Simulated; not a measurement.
## Hf16S48N (charge −1): single-point calculation (part 1 of 2)

The run: single-point calculation of Hf16S48N (defect cell, 65 atoms in the cell, total charge −1). Method and program: DFT PBE, scalar-relativistic, plane waves, PAW, spin-polarised.

The structure derives from a Materials Project entry.

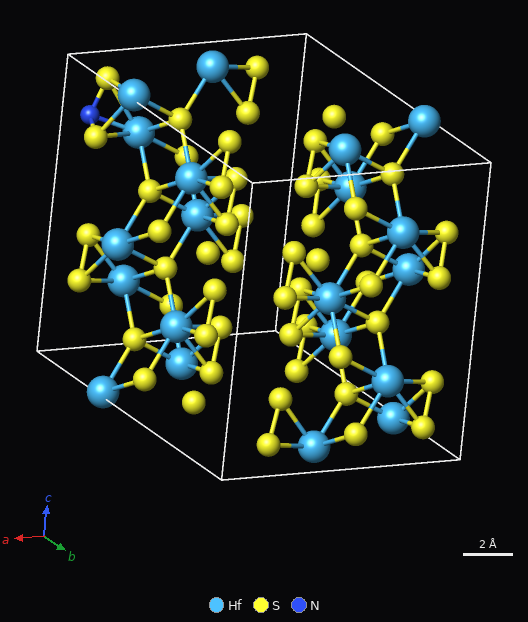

The structure (ball-and-stick view of the cell of the calculation, seen at an oblique angle).

### Results in brief

```tsv
quantity	value
outcome	converged
electrons treated	710
free energy	−295288.2572 eV
Fermi energy	9.818 eV
gap on the k-point mesh	0.52 eV
net moment of the cell	0.00 μB
integrated absolute moment	0.00 μB
largest force (length of the vector)	1.521 eV/Å
hardware	8 threads of AMD EPYC (Zen 3), 32 GiB of memory available, shared host
wall time	1.9 min (CPU time 15 min)
peak memory	3.3 GiB
```

### Remarks

The program warns: starting moments were lost or changed. Spin–orbit coupling is left out, which matters for Hf. The k-point mesh may be coarse for a cell of this size, so the results may not be converged.

### The input
```yaml
crystal:
  lattice:
    - [-3.92813, 3.598884, -9.089454]
    - [-6.339893, 3.598884, 9.089454]
    - [10.268024, 7.197769, 0.0]
  atoms:
    - { symbol: Hf, position: [0.7906323912, 0.440886978, 0.2598751281] }
    - { symbol: Hf, position: [0.2913081847, 0.9417191768, 0.2591904072] }
    - { symbol: Hf, position: [0.041128638, 0.690090431, 0.5087753773] }
    - { symbol: Hf, position: [0.5408909396, 0.1911046471, 0.5091054049] }
    - { symbol: Hf, position: [0.2910997596, 0.9402776608, 0.75878975] }
    - { symbol: Hf, position: [0.7917403754, 0.4401535985, 0.7587712534] }
    - { symbol: Hf, position: [0.5411847438, 0.1900863963, 0.0090151972] }
    - { symbol: Hf, position: [0.0418155693, 0.6917878436, 0.0089877945] }
    - { symbol: Hf, position: [0.710183884, 0.0547417538, 0.2403820504] }
    - { symbol: Hf, position: [0.2127626681, 0.5602324468, 0.2432732169] }
    - { symbol: Hf, position: [0.9618659645, 0.3066570489, 0.4897608337] }
    - { symbol: Hf, position: [0.4607885808, 0.8078717735, 0.4909355711] }
    - { symbol: Hf, position: [0.2119720415, 0.5558261094, 0.7390374221] }
    - { symbol: Hf, position: [0.7127165237, 0.0561979023, 0.7409887572] }
    - { symbol: Hf, position: [0.4606071435, 0.8055526878, 0.9911182464] }
    - { symbol: Hf, position: [0.9653036901, 0.3139127228, 0.9964208469] }
    - { symbol: S, position: [0.8790536599, 0.0544418772, 0.4060988012] }
    - { symbol: S, position: [0.3803182588, 0.5563450847, 0.4077612542] }
    - { symbol: S, position: [0.1355722557, 0.3028335412, 0.6501494645] }
    - { symbol: S, position: [0.6288833999, 0.8040187424, 0.6549507441] }
    - { symbol: S, position: [0.379217119, 0.5539602573, 0.905573716] }
    - { symbol: S, position: [0.8710768419, 0.0588875837, 0.9359441943], spin: 0.2 }
    - { symbol: S, position: [0.6214868341, 0.8034329609, 0.1611662363] }
    - { symbol: S, position: [0.133900136, 0.3096790938, 0.1605505847] }
    - { symbol: S, position: [0.6228548494, 0.4420220385, 0.0933842786] }
    - { symbol: S, position: [0.1233334451, 0.9433877499, 0.0928077991] }
    - { symbol: S, position: [0.8715689137, 0.692588986, 0.343951166] }
    - { symbol: S, position: [0.372294616, 0.1934089981, 0.3439068207] }
    - { symbol: S, position: [0.1198357522, 0.9423329728, 0.5950231154] }
    - { symbol: S, position: [0.6234669907, 0.4428413822, 0.5940311201] }
    - { symbol: S, position: [0.3739103166, 0.1927214602, 0.8432332499] }
    - { symbol: S, position: [0.8717583079, 0.6923560786, 0.8436320986] }
    - { symbol: S, position: [0.7804618438, 0.2243375628, 0.1221966297] }
    - { symbol: S, position: [0.2802581409, 0.7256764718, 0.121649347] }
    - { symbol: S, position: [0.0299364078, 0.4746651418, 0.3709321111] }
    - { symbol: S, position: [0.5305856498, 0.9759710327, 0.371761098] }
    - { symbol: S, position: [0.2810831135, 0.7254887539, 0.6215360476] }
    - { symbol: S, position: [0.7799510431, 0.2237133977, 0.6209598579] }
    - { symbol: S, position: [0.5305313186, 0.9743121659, 0.8707225202] }
    - { symbol: S, position: [0.03231826, 0.4757672539, 0.8709898174] }
    - { symbol: S, position: [0.7208699411, 0.2720283889, 0.3781469558] }
    - { symbol: S, position: [0.2210636239, 0.7748570352, 0.379408857] }
    - { symbol: S, position: [0.9711766266, 0.5216129206, 0.6281602124] }
    - { symbol: S, position: [0.4716064602, 0.0223508458, 0.6281370156] }
    - { symbol: S, position: [0.2215232067, 0.7721352807, 0.8778045551] }
    - { symbol: S, position: [0.7246106885, 0.2731927072, 0.8799421641] }
    - { symbol: S, position: [0.4711595687, 0.02252222, 0.1277118106] }
    - { symbol: S, position: [0.9732577525, 0.5270752788, 0.1317278715] }
    - { symbol: S, position: [0.518708539, 0.3394524814, 0.1941948897] }
    - { symbol: S, position: [0.0188325819, 0.84147912, 0.1937018634] }
    - { symbol: S, position: [0.7687534003, 0.5899791628, 0.445057132] }
    - { symbol: S, position: [0.2688145016, 0.0903292581, 0.4445959567] }
    - { symbol: S, position: [0.0198872121, 0.8361025395, 0.6949351542], spin: 0.2 }
    - { symbol: S, position: [0.519771094, 0.3404378408, 0.695101295] }
    - { symbol: S, position: [0.2689596376, 0.0902613947, 0.943938777] }
    - { symbol: S, position: [0.7698961554, 0.5885231477, 0.9445780558] }
    - { symbol: S, position: [0.9824348407, 0.1557727008, 0.3043452881] }
    - { symbol: S, position: [0.4843801038, 0.6589613595, 0.3059026414] }
    - { symbol: S, position: [0.2338673859, 0.4140929447, 0.5506677573] }
    - { symbol: S, position: [0.7319452049, 0.9053852007, 0.5540862387] }
    - { symbol: S, position: [0.4833743129, 0.6567909648, 0.8050258148] }
    - { symbol: S, position: [1.004385153, 0.1892988652, 0.8034546324], spin: 0.2 }
    - { symbol: S, position: [0.7316125918, 0.8984384173, 0.0562408716] }
    - { symbol: S, position: [0.2372824522, 0.4115650985, 0.0595065058] }
    - { symbol: "N", position: [-0.0901107332, 0.0355290061, 0.805136023], spin: 0.24 }
magnetization:
  spin_polarized: true
total_charge: -1
basis:
  ecutwfc: 420
  fft_grid_basis: typed
kpoints:
  mp_grid: { grid: [1, 1, 1] }
hamiltonian:
  xc: pbe
  pseudopotentials: { kind: paw }
scf:
  occupations: { method: gaussian, width: 0.05 }
output:
  forces: true
  stress: false
  eigenvalues: true
  bader: true
  write_density: true
  volumetric_format: npy
  populations: true
```

Launch command:
```bash
dft run input.yaml --threads 8 --pin off --max-ram 16384MiB --backend cpu --events-out ev --progress --plain --runs-dir out
```

### What the program printed
```
Engine: dft, x86_64-unknown-linux-gnu
Pseudopotentials: kind: paw
Pseudopotential: Hf, paw, valence charge 26, recommended cutoff 420 eV (normal), Hf.paw
Pseudopotential: S, paw, valence charge 6, recommended cutoff 420 eV (normal), S.paw
Pseudopotential: N, paw, valence charge 5, recommended cutoff 420 eV (normal), N.paw
Functional definition: PBE
  parameter kappa = 0.804
  parameter beta = 0.06672455060314922
  exchange = pbe_x(kappa = kappa, mu = beta*pi^2/3)
  correlation = pbe_c(beta = beta)
Crystal: 65 atoms, lattice volume = 1343.546 Å³
Basis set: ecut = 420 eV, 26233 PW (Γ), exchange–correlation on 144×160×180 points (8 copies of the dense FFT grid, shifted against one another)
Bands: 427, of which v1, the nominal top of the filled ones, is band 355 counted from 1 (354 counted from 0)
Symmetry: 1 space group operations
Space group: P1 (ITA 1), of the structure as read, at distance tolerance 1.1e-4 Å
Magnetic group: BNS 1.1 (UNI 1), of the structure as read, at distance tolerance 1.1e-4 Å
k-points: 1
Non-local potential: Hf, projectors of the file, l = 0: 3, l = 1: 2, l = 2: 2, l = 3: 3
Non-local potential: S, projectors of the file, l = 0: 2, l = 1: 2, l = 2: 2
Non-local potential: N, projectors of the file, l = 0: 2, l = 1: 2, l = 2: 1
PAW form: soft (Blöchl's): semilocal exchange-correlation on the pseudo side does not see the compensation charge
PAW one-centre angular grid: Hf, 590 points (default); XC on 64 Gauss nodes
PAW one-centre angular grid: S, 110 points (default); XC on 64 Gauss nodes
PAW one-centre angular grid: N, 110 points (default); XC on 64 Gauss nodes
Initial density: superposition of atomic densities (chi_scale 0.1, normalization cell, long waves kept (reshape's long-wave potential 0.78 eV rms))
Starting moments: Σ|m| = 0.84 μB on 4 of 65 sites
Initial wavefunctions: pseudopotential atomic-orbital guess
Functional: x = pbe(κ = 0.804, μ = 0.2195149727645171), c = pbe(β = 0.06672455060314922)
SCF iter   1: F=—  HF=-295320.939701 eV  |F-HF|=—  |Δ(HF+E_count)|=         —  Δρ=3.03e-2 (↑3.03e-2 ↓2.90e-2)  dr2=2.30e2  dr2_m=3.68e-2  M=0.014 μB ∫|m|=0.269 μB  β_m=0.30  ethr=3.10e-3  ⟨swp⟩=6.0  Hψ=3452  notcnv=0
Mixer restart at iter 1: flushing history
preconditioner: auto → Resta (q_TF=auto, 2.453 Å⁻¹)  ε∞=5.6  [insulator: Δε(μ)=0.165 eV  Ē_g=11.401 eV  σ=0.050 eV  W_gap=0.98  n_scr=332 (ndim 8)  ℏωp=24.4 eV  f_vac=0.037  D(μ)=1.99/eV (n_scr^D=0)  ε∞_Penn≈5.6]
spin=Collinear: Resta preconditioning applied to the charge; magnetization (m = ρ↑ − ρ↓) channel mixes plain (no charge-response kernel on spin).
SCF iter   2: F=—  HF=-295294.262592 eV  |F-HF|=—  |Δ(HF+E_count)|=    2.67e1  Δρ=1.77e-2 (↑1.77e-2 ↓1.73e-2)  dr2=5.03e1  dr2_m=2.44e-2  M=0.000 μB ∫|m|=0.157 μB  β_m=0.42  ethr=3.10e-3  ⟨swp⟩=3.0  Hψ=1596  notcnv=0  defer=130
SCF iter   3: F=—  HF=-295286.768002 eV  |F-HF|=—  |Δ(HF+E_count)|=    7.49e0  Δρ=9.14e-3 (↑8.67e-3 ↓9.14e-3)  dr2=5.27e0  dr2_m=6.64e-3  M=0.000 μB ∫|m|=0.116 μB  β_m=0.58  ethr=3.10e-3  ⟨swp⟩=3.5  Hψ=1261  notcnv=0  defer=128
SCF iter   4: F=—  HF=-295288.281420 eV  |F-HF|=—  |Δ(HF+E_count)|=    1.51e0  Δρ=3.44e-3 (↑3.42e-3 ↓3.44e-3)  dr2=8.16e-1  dr2_m=2.67e-4  M=0.000 μB ∫|m|=0.026 μB  β_m=0.56  ethr=7.43e-4  ⟨swp⟩=3.0  Hψ=1593  notcnv=0  defer=128
SCF iter   5: F=—  HF=-295288.230075 eV  |F-HF|=—  |Δ(HF+E_count)|=   5.13e-2  Δρ=1.57e-3 (↑1.57e-3 ↓1.57e-3)  dr2=1.69e-1  dr2_m=3.59e-5  M=0.000 μB ∫|m|=0.018 μB  β_m=0.64  ethr=1.15e-4  ⟨swp⟩=3.0  Hψ=1688  notcnv=0  defer=128
SCF iter   6: F=—  HF=-295288.237131 eV  |F-HF|=—  |Δ(HF+E_count)|=   7.06e-3  Δρ=5.12e-4 (↑5.12e-4 ↓5.08e-4)  dr2=2.18e-2  dr2_m=2.24e-6  M=0.000 μB ∫|m|=0.005 μB  β_m=0.65  ethr=2.38e-5  ⟨swp⟩=2.0  Hψ=1552  notcnv=0  defer=128
SCF iter   7: F=—  HF=-295288.246981 eV  |F-HF|=—  |Δ(HF+E_count)|=   9.85e-3  Δρ=3.31e-4 (↑3.27e-4 ↓3.31e-4)  dr2=6.82e-3  dr2_m=8.89e-7  M=0.000 μB ∫|m|=0.002 μB  β_m=0.81  ethr=3.07e-6  ⟨swp⟩=2.0  Hψ=1540  notcnv=0  defer=128
SCF iter   8: F=—  HF=-295288.256711 eV  |F-HF|=—  |Δ(HF+E_count)|=   9.73e-3  Δρ=9.37e-5 (↑9.31e-5 ↓9.37e-5)  dr2=9.32e-4  dr2_m=5.14e-8  M=0.000 μB ∫|m|=0.001 μB  β_m=0.81  ethr=9.61e-7  ⟨swp⟩=3.0  Hψ=1538  notcnv=0  defer=128
SCF iter   9: F=—  HF=-295288.257181 eV  |F-HF|=—  |Δ(HF+E_count)|=   4.70e-4  Δρ=5.60e-5 (↑5.59e-5 ↓5.60e-5)  dr2=2.63e-4  dr2_m=1.62e-8  M=0.000 μB ∫|m|=0.000 μB  β_m=0.68  ethr=1.31e-7  ⟨swp⟩=3.0  Hψ=1568  notcnv=0  defer=128
SCF iter  10: F=—  HF=-295288.257137 eV  |F-HF|=—  |Δ(HF+E_count)|=   4.39e-5  Δρ=2.32e-5 (↑2.29e-5 ↓2.32e-5)  dr2=3.72e-5  dr2_m=1.22e-8  M=0.000 μB ∫|m|=0.000 μB  β_m=0.79  ethr=3.70e-8  ⟨swp⟩=3.0  Hψ=1566  notcnv=0  defer=128
SCF iter  11: F=—  HF=-295288.257229 eV  |F-HF|=—  |Δ(HF+E_count)|=   9.20e-5  Δρ=8.54e-6 (↑8.54e-6 ↓8.34e-6)  dr2=6.16e-6  dr2_m=6.95e-10  M=0.000 μB ∫|m|=0.000 μB  β_m=0.86  ethr=5.24e-9  ⟨swp⟩=2.0  Hψ=1536  notcnv=0  defer=128
SCF iter  12: F=—  HF=-295288.257237 eV  |F-HF|=—  |Δ(HF+E_count)|=   8.04e-6  Δρ=3.32e-6 (↑3.24e-6 ↓3.32e-6)  dr2=1.09e-6  dr2_m=1.02e-10  M=0.000 μB ∫|m|=0.000 μB  β_m=0.88  ethr=8.68e-10  ⟨swp⟩=3.0  Hψ=1538  notcnv=0  defer=128
SCF iter  13: F=—  HF=-295288.257238 eV  |F-HF|=—  |Δ(HF+E_count)|=   1.01e-6  Δρ=1.36e-6 (↑1.36e-6 ↓1.36e-6)  dr2=1.71e-7  dr2_m=6.51e-12  M=0.000 μB ∫|m|=0.000 μB  β_m=0.78  ethr=1.53e-10  ⟨swp⟩=2.0  Hψ=1540  notcnv=0  defer=128
SCF iter  14: F=-295288.257238 eV  HF=-295288.257238 eV  |F-HF|=6.14e-8  |Δ(HF+E_count)|=   8.09e-9  Δρ=9.03e-7 (↑9.03e-7 ↓9.00e-7)  dr2=6.24e-8  dr2_m=2.89e-12  M=0.000 μB ∫|m|=0.000 μB  ethr=1.41e-11  ⟨swp⟩=11.0  Hψ=5200  notcnv=0
SCF 1 converged in 14 iterations: F = -295288.257238 eV  dr2 = 6.24e-8
  greatest PAW one-centre occupation: 0.998 electrons in one spin orbital (limit 2), on the Hf atom at site 5 (counted from 0), in its partial waves of l = 0
```

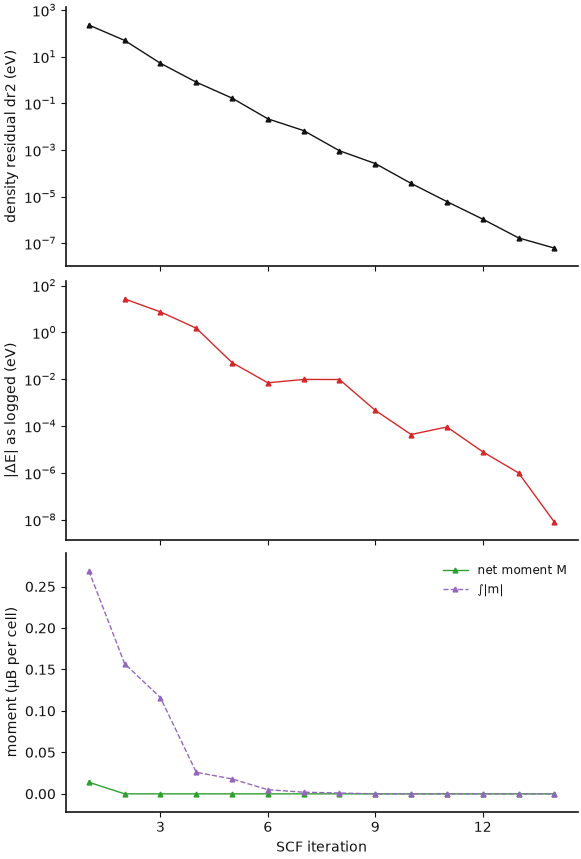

Convergence of the self-consistent field: density residual dr2, size of the energy change and magnetic moment against the SCF iteration. The residual falls at every step. The net moment stays at 0.0 μB per cell, and ∫|m| falls to zero.

```
iteration 14: the least curvature of the free energy that was read at this close is 0.724 (0.724 in the run's own bands): not negative
WARN: the starting moments were not kept: the SCF closed with an absolute magnetisation of 5.8e-6 μB, where they sum to 0.84 μB in size (4 sites). That is at most 0.1 of that sum. Measured as dr2_m measures the in/out step, that magnetisation stands 8.7e-13 eV from none, at or under the dr2_threshold of 1.0e-7 eV: it is no larger than a step whose dr2_m would equal this threshold. The system may hold no moment; this SCF shows only that its start led to no more than that. To try another start: raise the starting moments (crystal.atoms[].spin, magnetization.per_species, magnetization.initial_magnetization, or on a non-collinear deck that types none of these the spinor_matrix: blocks that start its atoms; where the total moment is fixed, keep their sum and leave initial_magnetization as it is; typed ones take the place of any that the run laid by itself, positive ones on a crystal's lanthanoids without a Hubbard term where scf.initial_density.shell_occupations: [] is typed) or, if the notice of its spin-set hold's release reads "site moments contracting" or "site moments show no strong build", lengthen the hold (scf.mixing.spin_hold: { on: { confirm: 4 } }). Each may lead to a state that holds a moment. A second SCF, from the converged charge density, with the starting moments and any scf.initial_density.shell_occupations laid on it anew, would have followed, and was not run: the deck does not ask for one (magnetization.retry_lost_moments is false, the default). To let it run, set magnetization.retry_lost_moments: true and run the deck again, where that key's refused combinations let it; where memory then withholds it, that run's warning says so.
SCF converged after 14 iterations
Magnetization: 0.0000 μB (355.0000 up, 355.0000 down)
Absolute magnetization: 0.0000 μB (∫|ρ↑−ρ↓|, with the PAW one-centre terms)
Spin contamination: 0.0000 ħ² per cell (⟨S²⟩ above its minimum at these occupations)
```
